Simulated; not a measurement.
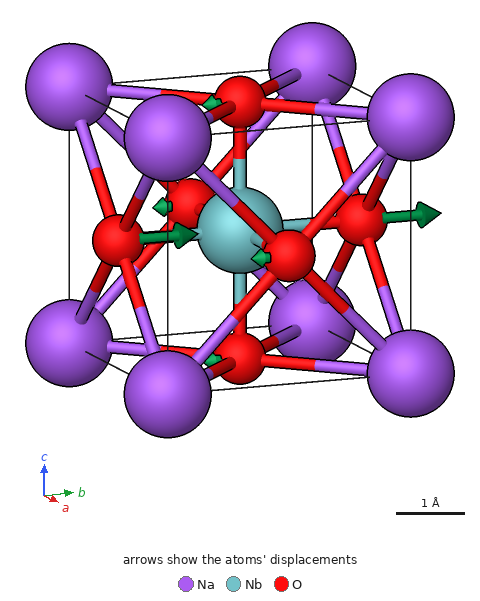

Lattice vibrations of crystalline NaNbO₃ relaxed at 18 GPa, at the zone centre. The optical levels lie at 159i (×3), 80 (×3), 143 (×3), 633 (×3) cm⁻¹. One mode is drawn. Displacements are drawn as green arrows; their common scale and sign are arbitrary. The picture is a ball-and-stick view of the cell of the calculation, seen slightly off an axis.

Level of theory: DFT PBE, scalar-relativistic, plane waves, PAW. Settings: plane-wave cutoff 420 eV; k-point mesh 8 × 8 × 8; occupations fixed; target pressure 18 GPa; no spin polarisation.

Frequencies are those without the non-analytic (LO–TO) term.

To which level does it belong?

Answer. The level at 633 cm⁻¹. This is the T₁u mode (triply degenerate; one member of the set is drawn), the highest optical level (1 lower level is imaginary, so the structure is unstable), infrared-active by symmetry. The Na atoms hardly move; all motion is along b; it stretches the shortest Nb–O bonds (1.93 Å); the kinetic energy is shared as O 98 %, Nb 2 %. Its infrared intensity is 160 (D/Å)²/amu for the set.

Time and hardware: the PBE phonon run behind this needed 7.8 min of wall time on one thread of Arm Neoverse N1. The command was `dft run input.yaml --threads 1 --pin off --max-ram 1228MiB --backend cpu --events-out ev --progress --plain --runs-dir out`. The host was shared, so the time is rough. The program was a development build.
